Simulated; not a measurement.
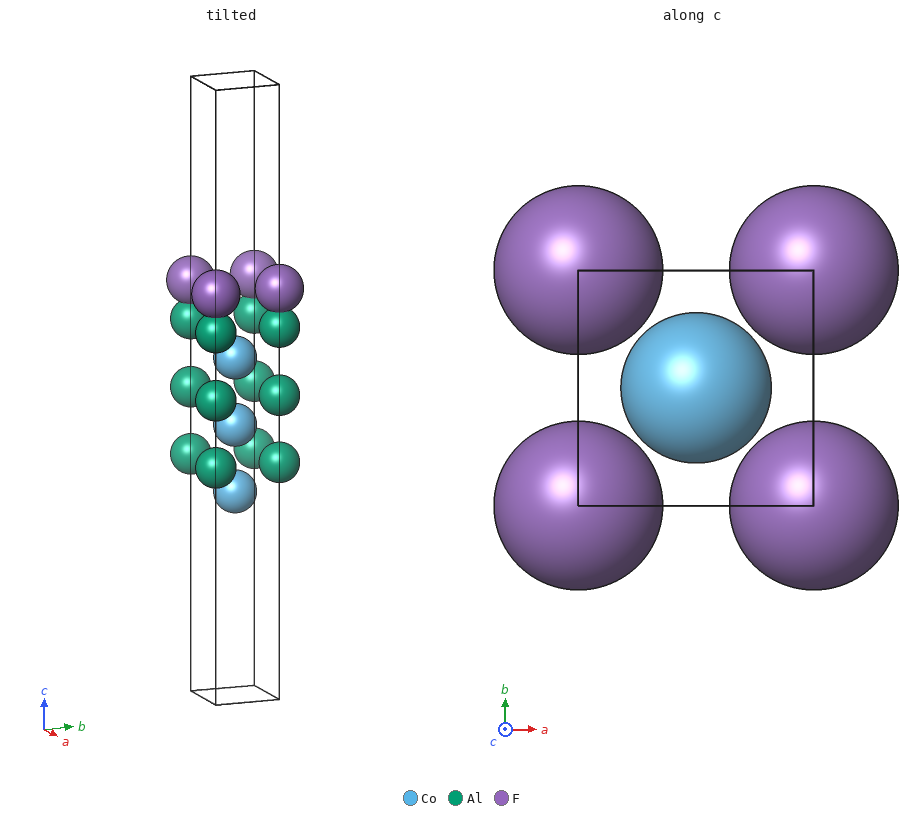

This space-filling model is shown slightly off an axis and along the c axis. The simulation cell is outlined; an atom on or near a face, edge or corner is repeated at each equivalent position. Cell: a = 2.823 Å, b = 2.823 Å, c = 26.056 Å, α = 90.00°, β = 90.00°, γ = 90.00°.

Summary of the structure:

- Formula: Al$_{3}$Co$_{3}$F.
- One cell contains 3 Al, 3 Co, 1 F, 7 atoms in all.
- Each F atom is coordinated by one Al at about 1.6 Å. Al takes three kinds of site: 1a with no bonds drawn; 1a with no bonds drawn; 1a with one F at about 1.6 Å. Some metal-metal contacts may not be counted.

The model was built from a structure based on an entry of the Materials Project, from which, or from its relaxed cell, a slab was cut and an adsorbate added. The atoms were relaxed in a fixed cell with DFT PBEsol, scalar-relativistic, plane waves, PAW, but for three held in place.

Some atoms or directions were held in place while the rest relaxed, and force components of up to 0.8 eV/Å remain.

The PBEsol relaxation behind this (7 atoms in its input) took 1.8 min on 2 threads of Intel Xeon at 2.5 GHz (Skylake/Cascade Lake), with a peak memory of 0.55 GiB. The host was shared, and the program was a development build.
